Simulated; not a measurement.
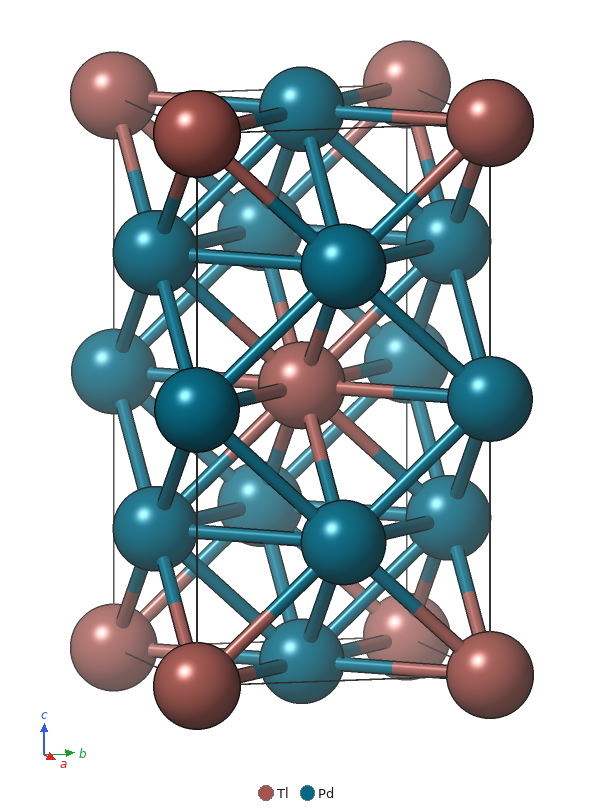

The crystal in a ball-and-stick representation, seen slightly off an axis. Atoms at the boundary of the conventional unit cell (the box) are drawn once for each face, edge or corner they touch. Cell: a = 4.13 Å, b = 4.13 Å, c = 7.55 Å, α = 90.00°, β = 90.00°, γ = 90.00°.

Provenance: a structure as deposited in the Crystallography Open Database. Earlier steps of the study, as a rule a relaxation of our own, may have changed the cell and positions, so they can lie some per cent off the listed ones. It was run through an electronic-structure code as a DFT input.

**Explain the picture.**

It has the composition TlPd$_{3}$. Space group I4/mmm (No. 139), lattice body-centred tetragonal. With Z = 2, the cell contains 2 Tl, 6 Pd. Around each Tl lie twelve Pd in a cuboctahedral arrangement at about 2.8 to 2.9 Å. The Pd atoms are each bonded to eight Pd and four Tl in a cuboctahedral arrangement (about 2.8 to 2.9 Å to Pd, 2.8 to 2.9 Å to Tl). The bonds build a three-dimensional framework.

The calculation used an electronic-structure code, DFT PBEsol, scalar-relativistic, plane waves, PAW, with plane waves up to 420 eV, k-points about 0.15 Å⁻¹ apart, Gaussian smearing of 0.1 eV, no spin polarisation.

**Predict the gap.**

A metal: bands cross the Fermi level.

**What does a Bader analysis give?**

Tl +0.43 e; Pd -0.14 e.

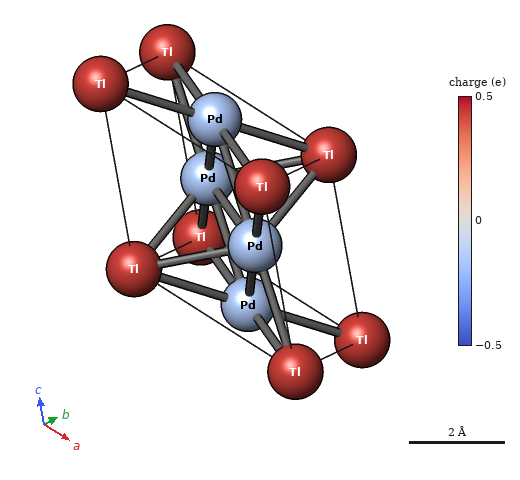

The atoms coloured by those charges. The run's cell of 4 atoms is drawn in a reduced setting, so axes and origin can differ from the first picture.

**Is the structure in equilibrium?**

Yes. All forces vanish to within 0.01 eV/Å. The pressure is 0.0 GPa, close to zero.

Cost: a run of the PBEsol single point behind this (4 atoms in its input) needed 2.7 min on one thread of Arm Neoverse V1, with a peak memory of 1.2 GiB. Launch command: `dft run input.yaml --threads 1 --pin off --max-ram 2560MiB --backend cpu --events-out ev --progress --plain --runs-dir out`. The host was shared, and the program was a development build.
